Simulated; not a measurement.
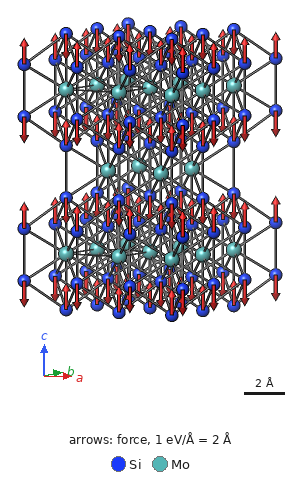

Starting geometry of crystalline Si2Mo (a generated structure, set up in I4/mmm) (coarse preliminary run) with the computed forces as red arrows. The picture is a ball-and-stick view of the conventional cell (2 times the calculation's cell), repeated 2 × 2 × 1 with one cell outlined, seen from a free direction. Lengths and directions refer to the drawn axes.

Case: Al → Si, Ru → Mo on all its sites, cell and atoms relaxed.

Computed with an electronic-structure code, DFT PBE, scalar-relativistic, plane waves, PAW. Set-up: plane-wave cutoff 420 eV; k-point mesh 10 × 10 × 10; occupations gaussian; smearing width 0.1 eV; no spin polarisation; cell and atoms relaxed; force threshold 0.05 eV/Å; at most 60 steps.

Q: What follows when this structure is relaxed?

A: It isn't relaxed: the largest force vector, on Si atoms, is 0.68 eV/Å. The atoms end up moving mostly along the starting forces (cosine between the two patterns 1.00). After 4 accepted moves (5 points after the start) the energy has fallen by 105 meV per atom. Largest force component: 0.68 eV/Å at the start, 0.0013 eV/Å at the end. The pressure goes from 8.69 to 0.00 GPa. At 1 point the geometry stayed and the basis and grid were re-selected for the new cell (energy shift of 0.2 meV per atom at most each time). The largest moves relative to the cell, 0.042 Å, are those of Si atoms. Mo stays in place. Cell: a = b 3.084 → 3.218 Å (+4.3 %), c 8.298 → 7.871 Å (−5.1 %). Volume +3.2 %. Near-neighbour distances that change, for instance: Mo–Si 2.827 → 2.639 Å, Mo–Si 2.550 → 2.619 Å, Si–Si 2.645 → 2.593 Å, Si–Si 2.649 → 2.642 Å. The space group stays I4/mmm (No. 139).

The PBE cell relaxation behind this (3 atoms in its input) took 22 s on one thread of Intel Xeon at 2.7 GHz, with a peak memory of 0.39 GiB. Launch command: `dft run input.yaml --threads 1 --pin off --max-ram 2560MiB --backend cpu --events-out ev --progress --plain --runs-dir out`. The host was shared, so the time is rough. The program was a development build.
